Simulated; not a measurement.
Start from this file.

```
P Al
1.0
     5.45100    0.00000    0.00000
     0.00000    0.00000   -5.45100
     0.00000    5.45100    0.00000
P Al
4 4
Direct
  0.75000 0.75486 0.24514
  0.25000 0.75486 0.74514
  0.25000 0.25486 0.24514
  0.75000 0.25486 0.74514
  0.50000 0.50000 0.00000
  0.00000 0.50000 0.50000
  0.00000 0.00000 0.00000
  0.50000 0.00000 0.50000
```

### Before looking at a picture, describe the arrangement of atoms.

The material is AlP. Strictly the space group is Cm (No. 8, within 0.01 Å). It is a distorted form of a face-centred cubic structure, space group F-43m (No. 216) within 0.25 Å: zinc blende (sphalerite type). Atoms per cell: 8 (4 Al, 4 P). The P atoms are each bonded to four Al in a tetrahedral arrangement at 2.33 to 2.39 Å. The Al atoms are each bonded to four P in a tetrahedral arrangement at 2.33 to 2.39 Å. The bonds build a three-dimensional framework.

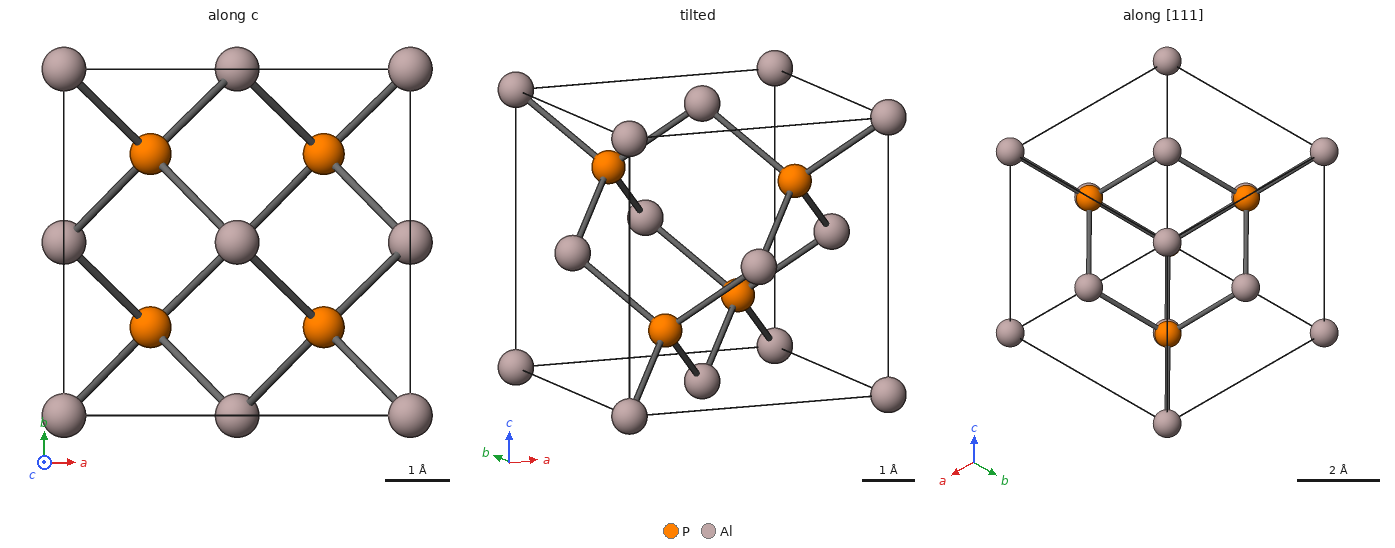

Shown here is a ball-and-stick view of the crystal, taken along the c axis, slightly off an axis and along [111]. The frame is the drawn cell (a repeat of the simulation cell); atoms at its boundary are shown with their periodic copies.

Source of the structure: a structure as deposited in the Crystallography Open Database. The cell was then strained or its atoms displaced on purpose. It went into a calculation with the program.

The LDA single point behind this (2 atoms in its input) took 6.6 s of wall time on one thread of AMD EPYC (Zen 3), with a peak memory of 0.37 GiB. Command: `dft run input.yaml --threads 1 --pin off --max-ram 2560MiB --backend cpu --events-out ev --progress --plain --runs-dir out`. The host was shared, so the time is rough. The program was a development build.
